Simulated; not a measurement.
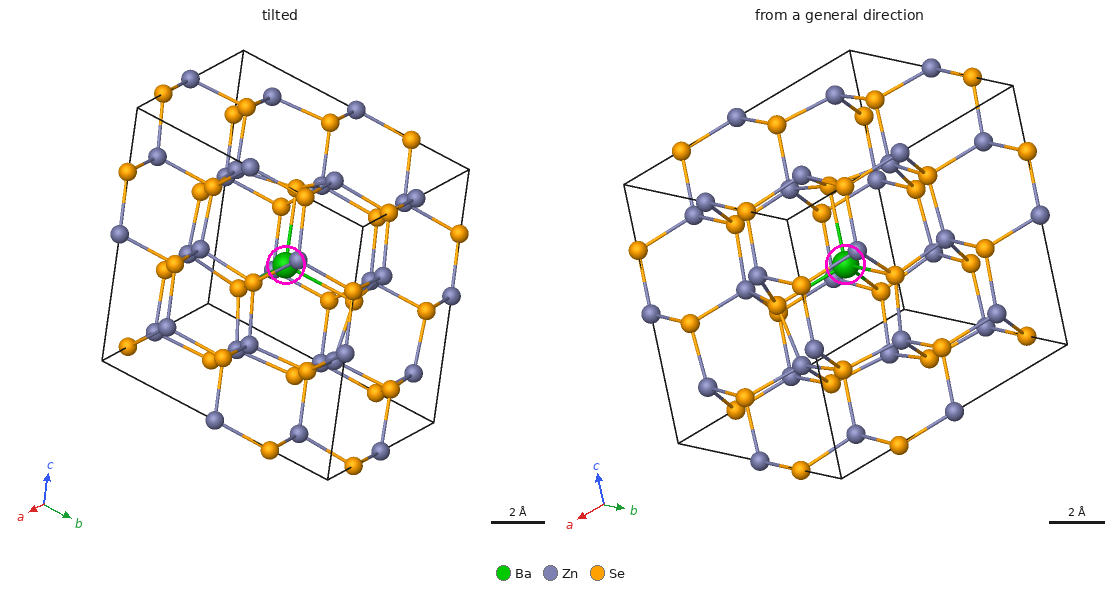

Drawn in the ball-and-stick manner and seen slightly off an axis and from a general direction. The box is the supercell; atoms on or close to its faces, edges and corners are drawn wherever they repeat. The host is ZnSe, in a cell of 32 sites, and the cell is neutral. A ring marks the defect's site.

> What defect is present?

Barium on a zinc site (a substitutional impurity). It is bonded to four Se in a tetrahedral arrangement at about 3.0 Å.

The atoms were relaxed in the host's cell with DFT PBEsol, scalar-relativistic, plane waves, PAW.

Run time: the PBEsol relaxation behind this (32 atoms in its input) took 97 s of wall time on 8 threads of Arm Neoverse V1, with a peak memory of 2.2 GiB. The machine was shared, so the time is rough. The program was a development build.
